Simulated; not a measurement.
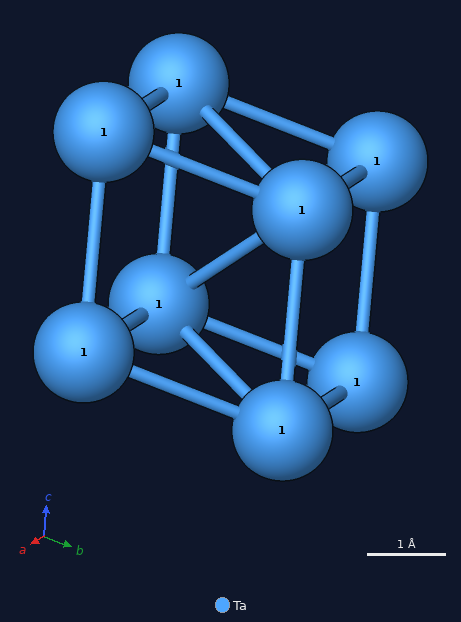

Fig. 1: The structure (ball-and-stick view of the cell of the calculation, seen slightly off an axis; atoms are numbered from 1 in the order of the input). An atom can appear more than once, as a periodic image.

# Ta: single-point calculation

- system: Ta (I4/mmm, 1 atom in the cell)
- method: DFT PBEsol, scalar-relativistic, plane waves, PAW, no spin polarisation

The structure derives from an entry of the Crystallography Open Database. It belongs to a series of runs on one base structure; here: ratio of the length along z to the lengths across it x 0.85, volume and fractional coordinates fixed. Figures and captions count atoms from 1; the log counts them from 0 in places.

What the program printed:
```
Engine: dft, x86_64-unknown-linux-gnu
Pseudopotentials: kind: paw
Pseudopotential: Ta, paw, valence charge 13, recommended cutoff 420 eV (normal), Ta.paw
Functional definition: PBEsol
  exchange = pbesol_x
  correlation = pbesol_c
Crystal: 1 atoms, lattice volume = 17.652 Å³
Basis set: ecut = 420 eV, 349 PW (Γ), exchange–correlation on 40×40×40 points (8 copies of the dense FFT grid, shifted against one another)
Bands: 11, of which v1, the nominal top of the filled ones, is band 7 counted from 1 (6 counted from 0)
Symmetry: 16 space group operations
Space group: I4/mmm (ITA 139), of the structure as read, at distance tolerance 2.6e-5 Å
k-points: 1639 of 21952
Non-local potential: Ta, projectors of the file, l = 0: 3, l = 1: 2, l = 2: 2, l = 3: 1
PAW form: soft (Blöchl's): semilocal exchange-correlation on the pseudo side does not see the compensation charge
PAW frozen core: Ta, regenerated for the run's functional, and the local potential with it (the file was generated under x = pbe(κ = 0.804, μ = 0.2195149727645171), c = pbe(β = 0.06672455060314922))
PAW one-centre angular grid: Ta, 590 points (default); XC on 64 Gauss nodes
Initial density: superposition of atomic densities (neutral atoms: chi_scale 0, normalization atom), corrected by the library's trained network
Initial wavefunctions: pseudopotential atomic-orbital guess
Functional: x = pbesol(κ = 0.804, μ = 0.12345679012345678), c = pbesol(β = 0.046)
SCF iter   1: F=—  HF=-9806.420719 eV  |F-HF|=—  |Δ(HF+E_count)|=         —  Δρ=4.59e-3  dr2=1.66e-3  ethr=1.77e-3  ⟨swp⟩=5.1  Hψ=99211  notcnv=0
preconditioner: auto → none  [metal: Δε(μ)=0.001 eV  Ē_g=8.453 eV  σ=0.150 eV  W_gap=0.00  n_scr=4 (ndim 8)  ℏωp=19.8 eV  f_vac=0.000  D(μ)=1.17/eV (n_scr^D=12)  sad-step TF]
SCF iter   2: F=—  HF=-9806.420205 eV  |F-HF|=—  |Δ(HF+E_count)|=   5.14e-4  Δρ=2.55e-3  dr2=5.57e-4  ethr=1.27e-5  ⟨swp⟩=1.9  Hψ=34621  notcnv=0
SCF iter   3: F=—  HF=-9806.420082 eV  |F-HF|=—  |Δ(HF+E_count)|=   1.23e-4  Δρ=2.90e-4  dr2=7.03e-6  ethr=4.28e-6  ⟨swp⟩=1.2  Hψ=18366  notcnv=0
SCF iter   4: F=—  HF=-9806.420077 eV  |F-HF|=—  |Δ(HF+E_count)|=   4.23e-6  Δρ=9.42e-5  dr2=6.52e-7  ethr=5.41e-8  ⟨swp⟩=2.3  Hψ=27393  notcnv=0
iter 5 did not close the SCF: its close was put off for the readings that it lacked (scf_convergence_deferred on its scf_iter line)
SCF iter   5: F=-9806.420077 eV  HF=-9806.420077 eV  |F-HF|=5.06e-8  |Δ(HF+E_count)|=   9.86e-8  Δρ=1.84e-5  dr2=6.37e-8  ethr=5.02e-9  ⟨swp⟩=2.2  Hψ=22772  notcnv=0
SCF iter   6: F=-9806.420077 eV  HF=-9806.420077 eV  |F-HF|=5.18e-10  |Δ(HF+E_count)|=   2.88e-8  Δρ=3.66e-6  dr2=1.05e-9  ethr=4.90e-10  ⟨swp⟩=6.6  Hψ=100638  notcnv=0
SCF 1 converged in 6 iterations: F = -9806.420077 eV  dr2 = 1.05e-9
  greatest PAW one-centre occupation: 1.000 electrons in one spin orbital (limit 2), on the Ta atom at site 0 (counted from 0), in its partial waves of l = 0
```

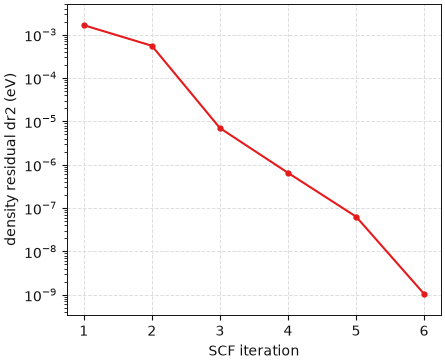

Fig. 2: Convergence of the self-consistent field: density residual dr2 against the SCF iteration. The residual falls at every step.

```
SCF converged after 6 iterations
Free energy (F): -9806.420077 eV
Harris-Foulkes:  -9806.420077 eV  (|F-HF|=5.18e-10)
Internal energy: -9806.406971 eV  (E = F + TS)
E sigma→0 (E₀):  -9806.413524 eV
Entropy (-TS):   -0.013106 eV (-13.106 meV/atom)
Fermi energy:    19.050977 eV
--- Per-component energies (eV) ---
  E_band       = -99.518078
  E_kinetic    = 366.971493
  E_local      = -541.130327  (includes V_loc(G=0)·N_el)
  E_nonlocal   = 17.837464
  E_hartree    = 188.145413
  E_xc         = -217.235201
  E_vxc        = -204.139279  (∫ρ·V_xc dr)
  E_paw        = -8272.697253  (= ΣΔE_a)
  E_vpaw       = -115.348769  (= ΣTr[D̂ρ^β])
  E_aug_tail   = 0.000135  (compensation charges beyond the density's cutoff)
  E_ewald      = -1348.512341
  E_core_change = 0.213646  (= ΣΔE_core)
  E_smearing   = -0.013106  (= −TS)
  E_closure    = 0.000000  (closes the sum)
  Σ components = -9806.420077   (vs F -9806.420077, Δ=0.00e0)
--- Forces (eV/Å), atoms counted from 1 ---
  atom   1  Ta    -0.00000000     0.00000000     0.00000000
  max |Σ_I F_I| component: 5.24e-32 eV/Å
--- Stress (GPa, compression-positive) ---
       -1.892356      -0.000000      -0.000000
       -0.000000      -1.892356      -0.000000
        0.000000      -0.000000      12.168817
  P = ⅓ Tr σ = 2.7947 GPa (27.947 kbar)
--- Band table (eV; the first three rows and the last of 1639) ---
  k-point 0: bands = ["-48.0934", "-14.0326", "-14.0326", "-13.9420", "10.9223", "18.3498", "20.6612", "20.6612", "21.1597", "24.2420", "32.8649"]
  k-point 1: bands = ["-48.0920", "-14.0496", "-14.0318", "-13.9456", "10.9746", "18.3582", "20.6361", "20.7116", "21.1131", "24.2148", "32.9248"]
  k-point 2: bands = ["-48.0880", "-14.0997", "-14.0293", "-13.9565", "11.1291", "18.3803", "20.5627", "20.8619", "20.9872", "24.1375", "33.0924"]
  k-point 1638: bands = ["-47.8863", "-14.9914", "-14.9914", "-14.5408", "14.7685", "15.1528", "25.8069", "25.8069", "26.3603", "26.3603", "26.4267"]
```

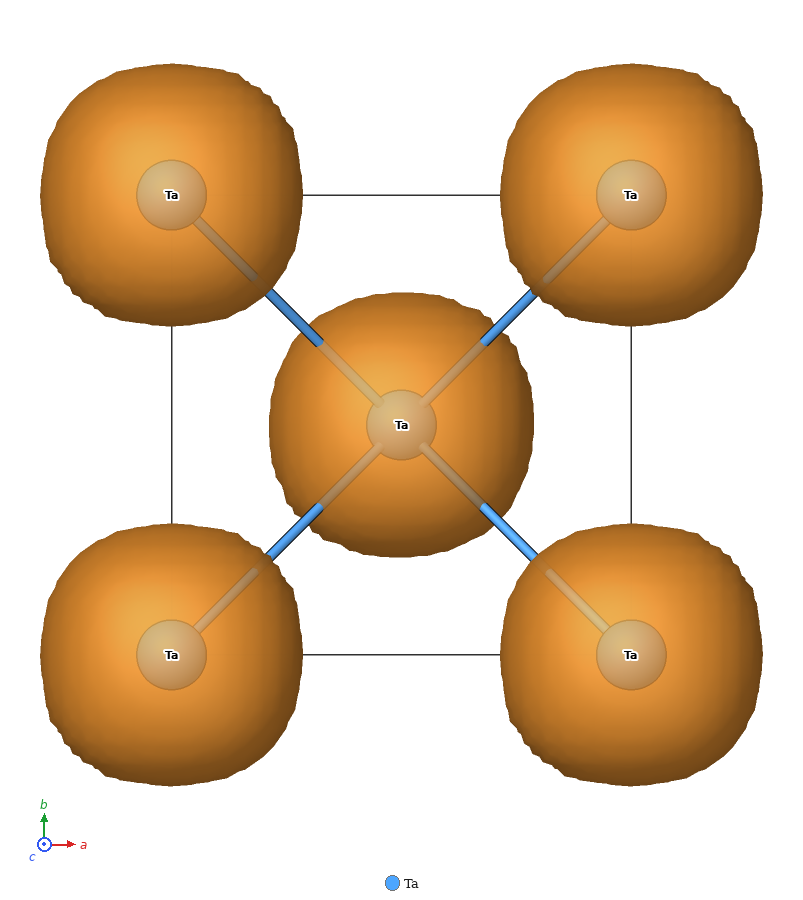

Fig. 3: Isosurface of the valence charge density (pseudo) at 0.6 e/Å³ (orange), seen along the c axis. Sticks mark near contacts. The outline is the cell set on symmetry axes. At this value the density breaks into separate islands; it holds about 70 % of the electrons treated as valence (semicore included). It is pinched off along the Ta–Ta (2.86 Å) and Ta–Ta (2.94 Å) contacts. On the grid the lowest density along these lines, outside the cores, is 0.31 e/Å³ (Ta–Ta, 2.86 Å) and 0.29 e/Å³ (Ta–Ta, 2.94 Å). The fields are those of the smooth PAW valence density.

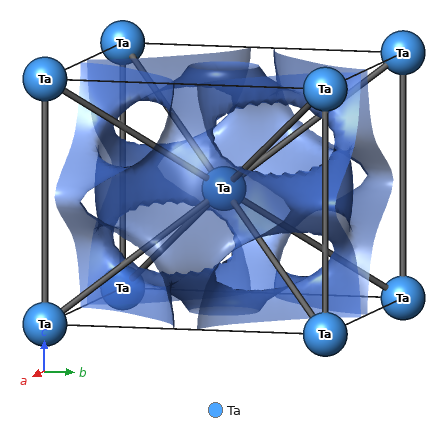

Fig. 4: Isosurface of the ELF at 0.4 (blue), seen slightly off an axis. Only the valence region is drawn (cores and ρ < 0.01 e/Å³ removed). Sticks mark near contacts. The outline is the cell set on symmetry axes. The ELF exceeds this value in one network that runs through the whole crystal, counted in one cell of 2 atoms.  Values along the shortest contacts: Ta–Ta (2.86 Å): the ELF is about 0.30 at the midpoint (no localised pair between them). Ta–Ta (2.94 Å): the ELF is about 0.30 at the midpoint (no shared electron pair).

The run was set up as follows.

Input file:
```yaml
crystal:
  lattice:
    - [-1.7315684173, 1.7315684173, 1.4718331547]
    - [1.7315684173, -1.7315684173, 1.4718331547]
    - [1.7315684173, 1.7315684173, -1.4718331547]
  atoms:
    - { symbol: Ta, position: [0.0, 0.0, 0.0] }
basis:
  ecutwfc: 420
kpoints:
  mp_grid: { grid: [28, 28, 28] }
hamiltonian:
  xc: pbesol
scf:
  occupations: { method: gaussian, width: 0.15 }
output:
  forces: true
  stress: true
  eigenvalues: true
  write_density: true
  write_potential: true
  elf: true
  volumetric_format: npy
```

Command:
```bash
dft run input.yaml --threads 1 --pin off --max-ram 2560MiB --backend cpu --events-out ev --progress --plain --runs-dir out
```

Results in brief:

- outcome: converged
- space group (tolerance 0.01 Å): I4/mmm (139)
- electrons treated: 13
- free energy: −9806.4201 eV
- Fermi energy: 19.051 eV
- gap on the k-point mesh: none (metallic)
- pressure: 2.79 GPa
- largest force (length of the vector): under 0.001 eV/Å
- hardware: 1 thread of Intel Xeon @ 2.50GHz (Skylake/Cascade Lake), 192 GiB of memory available, shared host
- wall time: 33 s
- peak memory: 0.63 GiB

Remarks:

Spin–orbit coupling is left out, which matters for Ta.
